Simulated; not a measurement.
# Band-structure calculation, with input and output: Ba3Mn2O8

Ba3Mn2O8 (13 atoms in the cell), computed with DFT r2SCAN, scalar-relativistic, plane waves, PAW, spin-polarised.

The structure derives from an entry of the Crystallography Open Database.

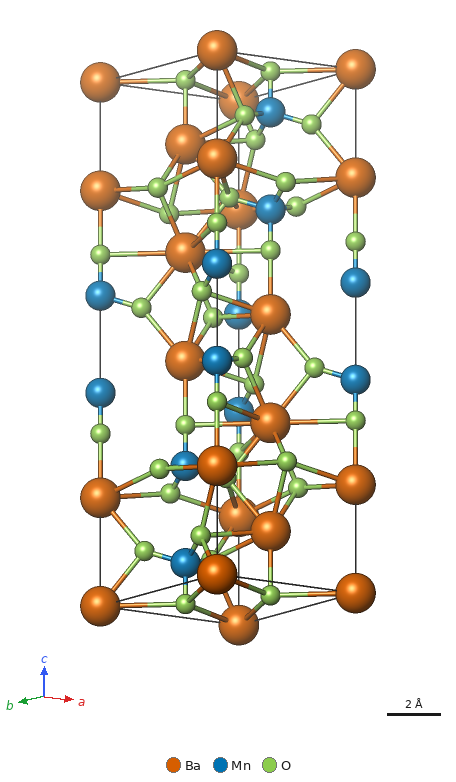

Figure 1. The input geometry (ball-and-stick view of the cell 3 times as large as that of the calculation, set on its symmetry axes, seen at an oblique angle).

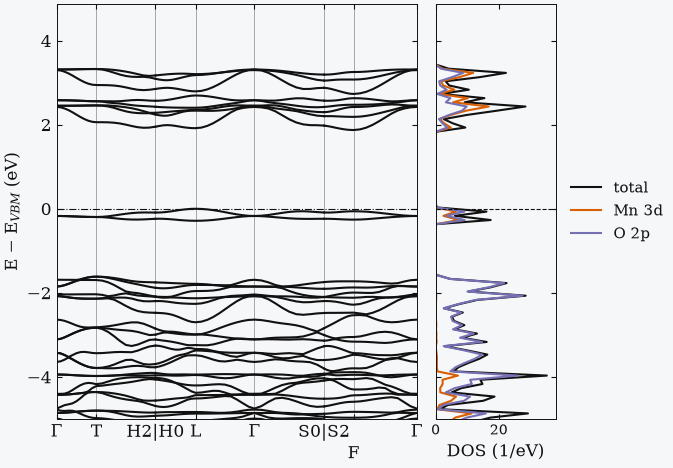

Figure 2. Band structure along Γ–T–H2|H0–L–Γ–S0|S2–F–Γ and density of states (projected on Löwdin-orthogonalised atomic shells), with energies from the valence-band top. There is a gap of 1.87 eV on this path.

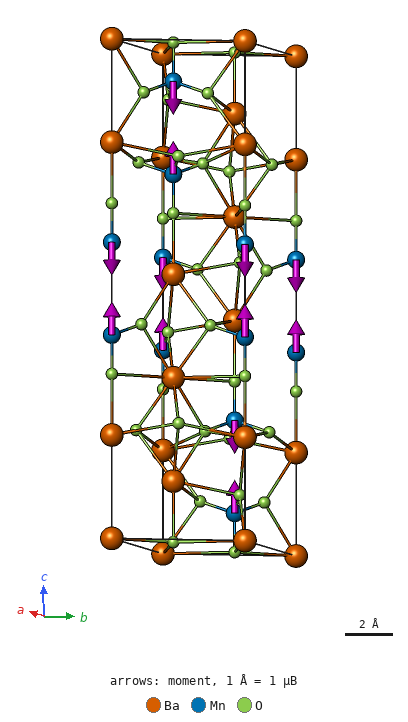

Figure 3. Magnetic moments of the sites as pink arrows (ball-and-stick view of the cell 3 times as large as that of the calculation, set on its symmetry axes, seen at an oblique angle); small moments hardly show. The run is collinear, so the axis drawn is arbitrary. Site moments: Mn4 (1.44 μB); Mn5 (−1.44 μB); O6, O7, O8 (−0.05 μB); O9, O10, O11 (0.05 μB). They are counted near the atoms and needn't add up to the moment of the cell. Atoms are counted from 1 in the order of the input.

The input that produced these results follows, with the program's output.

**Input file**
```yaml
crystal:
  lattice:
    - [2.8581543934, 1.6501562084, 7.1443057078]
    - [-2.8581543934, 1.6501562084, 7.1443057078]
    - [0.0, -3.3003124169, 7.1443057078]
  atoms:
    - { symbol: Ba, position: [5.0e-10, 5.0e-10, 5.0e-10] }
    - { symbol: Ba, position: [0.2069516891, 0.2069516891, 0.2069516891] }
    - { symbol: Ba, position: [0.793048311, 0.793048311, 0.793048311] }
    - { symbol: Mn, position: [0.407181916, 0.407181916, 0.407181916], spin: 1.58 }
    - { symbol: Mn, position: [0.5928180837, 0.5928180837, 0.5928180837], spin: -1.58 }
    - { symbol: O, position: [0.7262899688, 0.7262899688, 0.2444166512] }
    - { symbol: O, position: [0.2444166512, 0.7262899688, 0.7262899688] }
    - { symbol: O, position: [0.7262899688, 0.2444166512, 0.7262899688] }
    - { symbol: O, position: [0.7555833476, 0.2737100315, 0.2737100315] }
    - { symbol: O, position: [0.2737100315, 0.2737100315, 0.7555833476] }
    - { symbol: O, position: [0.2737100315, 0.7555833476, 0.2737100315] }
    - { symbol: O, position: [0.3291975403, 0.3291975403, 0.3291975403] }
    - { symbol: O, position: [0.6708024599, 0.6708024599, 0.6708024599] }
basis:
  ecutwfc: 500
  ecutrho_ratio: 4
kpoints:
  mp_grid: { grid: [6, 6, 6] }
  band_path:
    path:
      - [[0.0, 0.0, 0.0], [0.5, 0.5, 0.5], [0.79776702, 0.20223298, 0.5]]
      - [[0.5, -0.20223298, 0.20223298], [0.5, 0.0, 0.0], [0.0, 0.0, 0.0], [0.35111649, -0.35111649, 0.0]]
      - [[0.64888351, 0.0, 0.35111649], [0.5, 0.0, 0.5], [0.0, 0.0, 0.0]]
    npoints: 10
hamiltonian:
  xc: r2scan
scf:
  occupations: { method: gaussian, width: 0.05 }
  n_extra_bands: 41
output:
  forces: true
  stress: true
  eigenvalues: true
  populations: true
  dos: { projected: true, de: 0.02, nscf_kmesh: { grid: [9, 9, 9] } }
  bader: false
magnetization:
  spin_polarized: true
checkpoint:
  read: start.run
  write: ck
  compress: false
  write_wavefunctions: false
  write_every: 100000
```

Run as:
```bash
dft run input.yaml --threads 8 --pin off --max-ram 22528MiB --backend cpu --events-out ev --progress --plain --runs-dir out
```

**Output**
```
scf.n_extra_bands = 41 over 54 filled bands (N_el = 108.0): the run solves 95 bands
Engine: dft, aarch64-unknown-linux-gnu
Pseudopotentials: kind: paw
Pseudopotential: Ba, paw, valence charge 10, recommended cutoff 500 eV (meta_gga), Ba.paw
Pseudopotential: Mn, paw, valence charge 15, recommended cutoff 500 eV (meta_gga), Mn.paw
Pseudopotential: O, paw, valence charge 6, recommended cutoff 500 eV (meta_gga), O.paw
Functional definition: r2SCAN
  parameter k0 = 0.174
  parameter k1 = 0.065
  parameter a1 = 4.9479
  exchange = r2scan_x(k0 = k0, k1 = k1, a1 = a1)
  correlation = r2scan_c
Crystal: 13 atoms, lattice volume = 202.172 Å³
Basis set: ecut = 500 eV, 5163 PW (Γ), exchange–correlation on 240×240×240 points (64 copies of the dense FFT grid, shifted against one another)
Bands: 95, of which v1, the nominal top of the filled ones, is band 54 counted from 1 (53 counted from 0)
Symmetry: 6 space group operations
Space group: R3m (ITA 160), of the structure as read, at distance tolerance 5.9e-5 Å
Magnetic group: BNS 166.99 (UNI 1329), of the structure as read, at distance tolerance 5.9e-5 Å
k-points: 32 of 216 (time reversal used)
Non-local potential: Ba, projectors of the file, l = 0: 3, l = 1: 2, l = 2: 2, l = 3: 2
Non-local potential: Mn, projectors of the file, l = 0: 3, l = 1: 2, l = 2: 3, l = 3: 1
Non-local potential: O, projectors of the file, l = 0: 2, l = 1: 2, l = 2: 1
PAW form: soft (Blöchl's): semilocal exchange-correlation on the pseudo side does not see the compensation charge
PAW frozen core: Ba, regenerated for the run's functional (the file was generated under x = pbe(κ = 0.804, μ = 0.2195149727645171), c = pbe(β = 0.06672455060314922))
PAW frozen core: Mn, regenerated for the run's functional (the file was generated under x = pbe(κ = 0.804, μ = 0.2195149727645171), c = pbe(β = 0.06672455060314922))
PAW frozen core: O, regenerated for the run's functional (the file was generated under x = pbe(κ = 0.804, μ = 0.2195149727645171), c = pbe(β = 0.06672455060314922))
PAW one-centre angular grid: Ba, 302 points (default); XC on 160 Gauss nodes
PAW one-centre angular grid: Mn, 590 points (default); XC on 160 Gauss nodes
PAW one-centre angular grid: O, 302 points (default); XC on 160 Gauss nodes
Initial density: read from a saved state, or passed on in memory by an earlier SCF of this step, an earlier step, the calling program or the single point that the run made first
Stability of the state it starts from, as read at its close in the collinear treatment: not read, because the mixer in use, unlike msr1, does not test its closes by its own steps (another_mixer); its run was given moments
Starting moments: Σ|m| = 3.16 μB on 2 of 13 sites; this step starts from the density that it was given
Initial wavefunctions: pseudopotential atomic-orbital guess
Functional: x = r2scan, c = r2scan; τ floored in thin density (d = 2e-4 eV/Å³)
iter 1 solved again at ethr=1.22e-6 eV; its pass at ethr=3.10e-3 eV (dr2=1.32e-3 eV) is discarded
SCF iter   1: F=—  HF=-30262.533719 eV  |F-HF|=—  |Δ(HF+E_count)|=         —  Δρ=2.11e-6 (↑2.11e-6 ↓2.09e-6)  dr2=1.54e-8  dr2_τ=3.31e-10  dr2_m=8.37e-11  M=0.000 μB ∫|m|=4.398 μB  β_m=0.30  ethr=1.22e-6  ⟨swp⟩=12.0  Hψ=52631  notcnv=0  defer=114
eigensolver tolerance schedule: the retry pair's looser diagonalisation over-reported the residual by 85331.95 of it (diagonalisation noise at an unbounded share of the residual, at the tolerance the schedule requests for it); recorded, not acted on — ethr = c·dr2/N_el stays at c = 1.0e-1
preconditioner: auto → Resta (q_TF=auto, 2.458 Å⁻¹)  ε∞=3.4  [insulator: Δε(μ)=1.865 eV  Ē_g=15.554 eV  σ=0.050 eV  W_gap=1.00  n_scr=52 (ndim 8)  ℏωp=24.2 eV  f_vac=0.000  D(μ)=0.00/eV (n_scr^D=0)  ε∞_Penn≈3.4]
spin=Collinear: Resta preconditioning applied to the charge; magnetization (m = ρ↑ − ρ↓) channel mixes plain (no charge-response kernel on spin).
SCF iter   2: F=—  HF=-30262.533896 eV  |F-HF|=—  |Δ(HF+E_count)|=   1.77e-4  Δρ=1.28e-6 (↑1.28e-6 ↓1.28e-6)  dr2=1.28e-8  dr2_τ=4.56e-10  dr2_m=2.58e-11  M=0.000 μB ∫|m|=4.398 μB  β_m=0.30  ethr=1.43e-11  ⟨swp⟩=13.0  Hψ=38783  notcnv=0  κ⁻¹=1.0e0(r=1)
SCF iter   3: F=-30262.533896 eV  HF=-30262.533896 eV  |F-HF|=3.53e-10  |Δ(HF+E_count)|=   1.25e-9  Δρ=4.89e-7 (↑4.89e-7 ↓4.85e-7)  dr2=9.14e-10  dr2_τ=6.75e-11  dr2_m=4.67e-12  M=0.000 μB ∫|m|=4.398 μB  ethr=1.19e-11  ⟨swp⟩=1.8  Hψ=13264  notcnv=0
SCF 1 converged in 3 iterations: F = -30262.533896 eV  dr2 = 9.14e-10
  greatest PAW one-centre occupation: 1.000 electrons in one spin orbital (limit 2), on the Mn atom at site 3 (counted from 0), in its partial waves of l = 0
this state was not tested for a lower state beside it, because the mixer in use, unlike msr1, does not test its closes by its own steps (another_mixer; see scf.mixing.algorithm and scf.lower_state_search)
NSCF: frozen V_eff on 73 k-points
NSCF: frozen V_eff on 85 k-points
SCF converged after 3 iterations
Magnetization: 0.0000 μB (54.0000 up, 54.0000 down)
Absolute magnetization: 4.4267 μB (∫|ρ↑−ρ↓|, with the PAW one-centre terms)
Spin contamination: 2.0372 ħ² per cell (⟨S²⟩ above its minimum at these occupations)
Per-site moments (μB) at R_I (Å): [(1.3601749787351305e-9, 1.1379445979789702), (-0.00322612047210671, 1.0807851439477492), (0.003226128073563269, 1.0807851430636415), (1.4397054747494111, 0.6894659727855026), (-1.439705472230117, 0.6894659772060415), (-0.05400256778224061, 0.6985554526271693), (-0.05400256778224063, 0.6985554526271698), (-0.05400256778224057, 0.6985554526271698), (0.054002556102864904, 0.69855545101329), (0.054002556102864814, 0.6985554510132898), (0.05400255610286486, 0.69855545101329), (0.04933424684466789, 0.6894659727855026), (-0.049334251462327235, 0.6894659772060415)]
Free energy (F): -30262.533896 eV
Harris-Foulkes:  -30262.533896 eV  (|F-HF|=3.53e-10)
Internal energy: -30262.533896 eV  (E = F + TS)
E sigma→0 (E₀):  -30262.533896 eV
Fermi energy:    9.265479 eV
--- Per-component energies (eV) ---
  E_band       = -888.906423
  E_kinetic    = 2518.870657
  E_local      = -9785.202777  (includes V_loc(G=0)·N_el)
  E_nonlocal   = 1013.758448
  E_hartree    = 3938.816066
  E_xc         = -1283.277604
  E_vxc        = -1620.839524  (∫ρ·V_xc dr)
  E_paw        = -19634.211427  (= ΣΔE_a)
  E_vpaw       = -993.337383  (= ΣTr[D̂ρ^β])
  E_aug_tail   = 0.008393  (compensation charges beyond the density's cutoff)
  E_vtau       = 100.205234  (kinetic-family band-sum trace: ∫τ·v_τ [+ j·A + Jᵃ·Aᵃ] dr)
  E_ewald      = -7030.685288
  E_core_change = -0.610366  (= ΣΔE_core)
  E_smearing   = -0.000000  (= −TS)
  E_closure    = 0.000000  (closes the sum)
  Σ components = -30262.533896   (vs F -30262.533896, Δ=0.00e0)
--- Forces (eV/Å), atoms counted from 1 ---
  atom   1  Ba     0.00000000    -0.00000000     0.00000006
  atom   2  Ba     0.00000000    -0.00000000     0.00149714
  atom   3  Ba     0.00000000     0.00000000    -0.00149721
  atom   4  Mn     0.00000000    -0.00000000     0.00082433
  atom   5  Mn     0.00000000     0.00000000    -0.00082356
  atom   6  O      0.00000000    -0.00022552    -0.00056269
  atom   7  O      0.00019531     0.00011276    -0.00056269
  atom   8  O     -0.00019531     0.00011276    -0.00056269
  atom   9  O     -0.00019520    -0.00011270     0.00056270
  atom  10  O      0.00000000     0.00022540     0.00056270
  atom  11  O      0.00019520    -0.00011270     0.00056270
  atom  12  O      0.00000000     0.00000000    -0.00290351
  atom  13  O     -0.00000000    -0.00000000     0.00290306
  max |Σ_I F_I| component: 3.57e-7 eV/Å
--- Stress (GPa, compression-positive) ---
       -0.007055       0.000000       0.000000
        0.000000      -0.007055      -0.000000
       -0.000000      -0.000000       0.001149
  P = ⅓ Tr σ = -0.0043 GPa (-0.043 kbar)
--- Band table (eV; the first three rows and the last of 64) ---
  k-point 0 ↑: bands = ["-76.1944", "-73.7755", "-43.7178", "-43.7178", "-43.7086", "-41.4106", "-41.2514", "-41.2514", "-18.7023", "-18.4810", "-18.3207", "-10.7900", "-10.6722", "-10.2388", "-10.2388", "-10.2313", "-10.0653", "-10.0653", "-10.0554", "-3.8795", "-3.8795", "-3.5596", "-3.4592", "-3.4592", "-3.2120", "-3.0691", "-3.0691", "-2.9987", "3.0868", "3.0868", "3.3428", "3.4765", "3.4765", "3.5563", "3.5804", "3.9073", "3.9073", "3.9320", "4.3906", "4.3906", "4.6894", "4.9083", "4.9083", "5.2261", "5.2261", "5.6963", "6.2557", "6.2557", "6.2948", "6.4836", "6.4836", "6.6443", "8.1617", "8.1617", "10.7551", "10.7836", "10.7836", "10.9152", "10.9152", "11.6316", "11.6465", "11.6465", "13.2116", "13.4494", "13.4494", "14.6807", "14.6807", "14.7737", "14.7737", "15.2365", "15.7574", "16.3836", "16.3836", "16.4768", "16.6428", "16.6428", "17.2524", "17.2524", "17.4155", "17.9299", "18.3750", "18.3750", "18.4187", "18.4187", "18.5066", "18.5066", "18.5607", "18.5814", "18.6557", "18.6853", "18.6908", "18.9222", "18.9222", "18.9932", "18.9932"]
  k-point 1 ↑: bands = ["-76.1944", "-73.7756", "-43.7178", "-43.7178", "-43.7086", "-41.4105", "-41.2514", "-41.2514", "-18.6865", "-18.4918", "-18.3213", "-10.7838", "-10.6766", "-10.2883", "-10.2444", "-10.2028", "-10.1397", "-10.0698", "-10.0191", "-3.8505", "-3.7740", "-3.6084", "-3.4230", "-3.3417", "-3.2291", "-3.0803", "-3.0536", "-3.0043", "3.0242", "3.0883", "3.2319", "3.3565", "3.4708", "3.5013", "3.8256", "3.9061", "3.9141", "4.0697", "4.3212", "4.3980", "4.7380", "4.8111", "4.9081", "5.2382", "5.2496", "5.6187", "6.1034", "6.2409", "6.2652", "6.4770", "6.4963", "6.5401", "8.1292", "8.2088", "10.6770", "10.7175", "10.7908", "10.8456", "10.9137", "11.5084", "11.6078", "11.6187", "13.4923", "13.5579", "13.6050", "14.4966", "14.7267", "15.0745", "15.0784", "15.4487", "15.9425", "16.0871", "16.2409", "16.4747", "16.4927", "16.8399", "16.9576", "17.1404", "17.8091", "17.9031", "18.1943", "18.3284", "18.4180", "18.4198", "18.4383", "18.6315", "18.6360", "18.6635", "18.6936", "18.7404", "18.7447", "18.8679", "18.9315", "18.9499", "18.9821"]
  k-point 2 ↑: bands = ["-76.1944", "-73.7756", "-43.7178", "-43.7178", "-43.7086", "-41.4105", "-41.2514", "-41.2514", "-18.6472", "-18.5207", "-18.3229", "-10.8023", "-10.6351", "-10.3665", "-10.2553", "-10.2340", "-10.1737", "-10.0787", "-10.0117", "-3.7892", "-3.6165", "-3.5532", "-3.3523", "-3.2647", "-3.1913", "-3.1024", "-3.0325", "-3.0099", "2.8884", "3.0627", "3.0878", "3.3155", "3.4631", "3.4823", "3.8543", "3.9026", "4.0059", "4.1572", "4.3254", "4.3978", "4.7311", "4.9324", "4.9388", "5.1169", "5.3092", "5.4545", "5.7858", "6.1745", "6.2220", "6.3942", "6.5148", "6.5182", "8.0719", "8.2939", "10.3941", "10.6655", "10.7295", "10.7798", "10.9824", "11.2504", "11.5530", "11.5590", "13.7623", "13.8080", "14.1896", "14.7007", "14.8797", "15.1265", "15.2609", "15.5463", "15.9259", "16.1737", "16.2350", "16.4910", "16.6532", "16.7423", "16.9202", "17.1982", "17.8161", "18.1356", "18.1370", "18.1730", "18.3443", "18.3944", "18.4950", "18.6045", "18.6591", "18.6662", "18.6815", "18.7824", "18.8139", "18.8561", "18.9132", "18.9395", "18.9740"]
  k-point 31 ↓: bands = ["-76.1944", "-73.7756", "-43.7178", "-43.7178", "-43.7086", "-41.4105", "-41.2514", "-41.2514", "-18.6924", "-18.4885", "-18.3240", "-10.8293", "-10.7193", "-10.2298", "-10.2298", "-10.1660", "-10.0757", "-10.0757", "-10.0065", "-3.8835", "-3.8835", "-3.6112", "-3.3269", "-3.3269", "-3.2158", "-3.1985", "-3.1985", "-3.0264", "3.0215", "3.0365", "3.0365", "3.3544", "3.5311", "3.5311", "3.9747", "3.9747", "4.1144", "4.1610", "4.3554", "4.3554", "4.5457", "4.5457", "4.8976", "5.5048", "5.5048", "5.5113", "6.1944", "6.1944", "6.2999", "6.6385", "6.7188", "6.7188", "8.1375", "8.1375", "10.3929", "10.7913", "10.7913", "10.8911", "10.8911", "11.2767", "11.6579", "11.6579", "13.4518", "13.4518", "13.7232", "14.0796", "14.0796", "14.8953", "15.3745", "15.3745", "15.7060", "15.7060", "15.8340", "16.9608", "16.9608", "17.0868", "17.3860", "17.3860", "17.5830", "17.9403", "18.4038", "18.4038", "18.4135", "18.4135", "18.4499", "18.6170", "18.6316", "18.6342", "18.7009", "18.7641", "18.8357", "18.8357", "18.8397", "18.8397", "18.8608"]
--- Löwdin populations: 13 sites ---
  site symbol       q [e]    m [muB]
     0     Ba      8.2222     0.0000
     1     Ba      8.2196    -0.0053
     2     Ba      8.2196     0.0053
     3     Mn     13.7127     1.5954
     4     Mn     13.7127    -1.5954
     5      O      6.8824    -0.0895
     6      O      6.8824    -0.0895
     7      O      6.8824    -0.0895
     8      O      6.8824     0.0895
     9      O      6.8824     0.0895
    10      O      6.8824     0.0895
    11      O      6.8258     0.0872
    12      O      6.8258    -0.0872
  spilling = 0.008953 (of n_electrons = 108.000000)
```

**File populations.tsv**
```
# site	symbol	l	j	q_up	q_dn
# orbitals = lowdin
# n_electrons = 108.000000
# spilling = 0.008953
0	Ba	0_5S	-	0.979749	0.979749
0	Ba	0_6S	-	0.150301	0.150301
0	Ba	1_5P	-	2.981053	2.981053
1	Ba	0_5S	-	0.970592	0.970683
1	Ba	0_6S	-	0.160858	0.164676
1	Ba	1_5P	-	2.975699	2.977089
2	Ba	0_5S	-	0.970683	0.970592
2	Ba	0_6S	-	0.164676	0.160858
2	Ba	1_5P	-	2.977089	2.975699
3	Mn	0_3S	-	0.998869	0.998927
3	Mn	0_4S	-	0.191492	0.188026
3	Mn	1_3P	-	2.991169	2.991994
3	Mn	2_3D	-	3.472519	1.879694
4	Mn	0_3S	-	0.998927	0.998869
4	Mn	0_4S	-	0.188026	0.191492
4	Mn	1_3P	-	2.991994	2.991169
4	Mn	2_3D	-	1.879694	3.472519
5	O	0_2S	-	0.924113	0.927083
5	O	1_2P	-	2.472368	2.558874
6	O	0_2S	-	0.924113	0.927083
6	O	1_2P	-	2.472368	2.558874
7	O	0_2S	-	0.924113	0.927083
7	O	1_2P	-	2.472368	2.558874
8	O	0_2S	-	0.927083	0.924113
8	O	1_2P	-	2.558874	2.472368
9	O	0_2S	-	0.927083	0.924113
9	O	1_2P	-	2.558874	2.472368
10	O	0_2S	-	0.927083	0.924113
10	O	1_2P	-	2.558874	2.472368
11	O	0_2S	-	0.927153	0.923944
11	O	1_2P	-	2.529354	2.445355
12	O	0_2S	-	0.923944	0.927153
12	O	1_2P	-	2.445355	2.529354
```

**Results in brief**

| quantity | value |
| --- | --- |
| outcome | converged |
| space group (tolerance 0.01 Å) | R-3m (166) |
| electrons treated | 108 |
| free energy | −30262.5339 eV |
| Fermi energy | 9.265 eV |
| gap on the k-point mesh | 1.86 eV |
| gap on the band path | 1.87 eV |
| net moment of the cell | 0.00 μB |
| integrated absolute moment | 4.43 μB |
| pressure | 0.00 GPa |
| largest force (length of the vector) | 0.003 eV/Å |
| hardware | 8 threads of Arm Neoverse V2, 24 GiB of memory available, shared host |
| wall time | 2.4 min (CPU time 19 min) |
| peak memory | 3.3 GiB |

**Remarks**

The program warns: the state was not tested for a lower one. Semilocal DFT without U tends to delocalise the d electrons of such compounds and to underestimate the gap.
